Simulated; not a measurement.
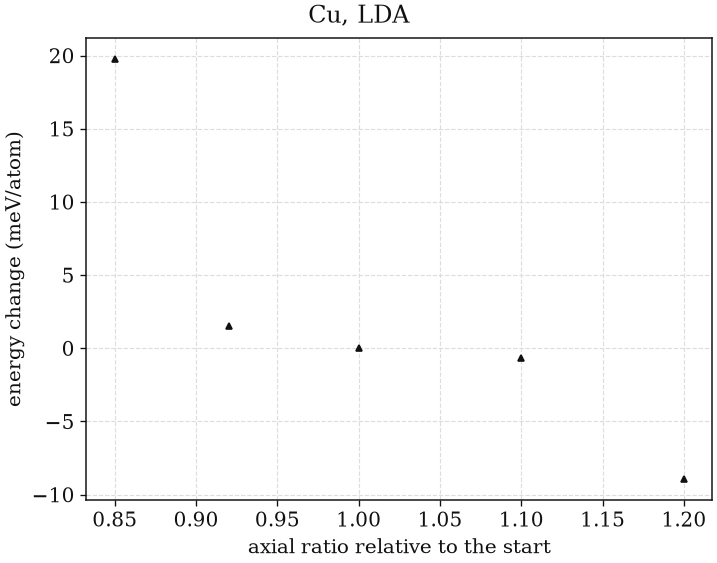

The picture above shows the energy change against relative axial ratio for Cu, space group I4/mmm (No. 139).

Structure:
```yaml
crystal:
  lattice:
    - [-1.44279, 1.44279, 1.37608]
    - [1.44279, -1.44279, 1.37608]
    - [1.44279, 1.44279, -1.37608]
  atoms:
    - { symbol: Cu, position: [0.00000, 0.00000, 0.00000] }
```

Calculation: deformation of a crystal at fixed volume, lengths along the axis scaled against those across it, fractional coordinates fixed, by plane-wave density functional theory with PAW datasets, free energies less that of the undisturbed cell, pressure positive in compression; scalar-relativistic. Level: LDA, no spin polarisation.

```csv
setting,value
wave cutoff,420 eV
k mesh,26×26×26
occupations,Gaussian
smearing width,0.15 eV
k shift,"(0, 0, 0) (mesh steps)"
start,as given
path,tetragonal
axis direction,"(0, 0, 1) (Cartesian unit vector)"
```

From this curve and the settings, what does the calculation give for the pressure at the same points?

The pressure falls from −5.894 GPa at relative axial ratio 0.85 to −7.869 GPa at 1.20.

```tsv
axial ratio relative to the start	pressure (GPa)
0.85	-5.894
0.92	-7.377
1.00	-7.820
1.10	-7.847
1.20	-7.869
```

Limits of the calculation: reference crystal is not relaxed; the atomic fractions, and in a volume scan the shape, are frozen while scaling, which makes layered, chain and framework solids too stiff.

Cost: 5 of the runs behind this (LDA single point) needed 20 s of wall time each, on one thread (processor not recorded). The program was a development build.
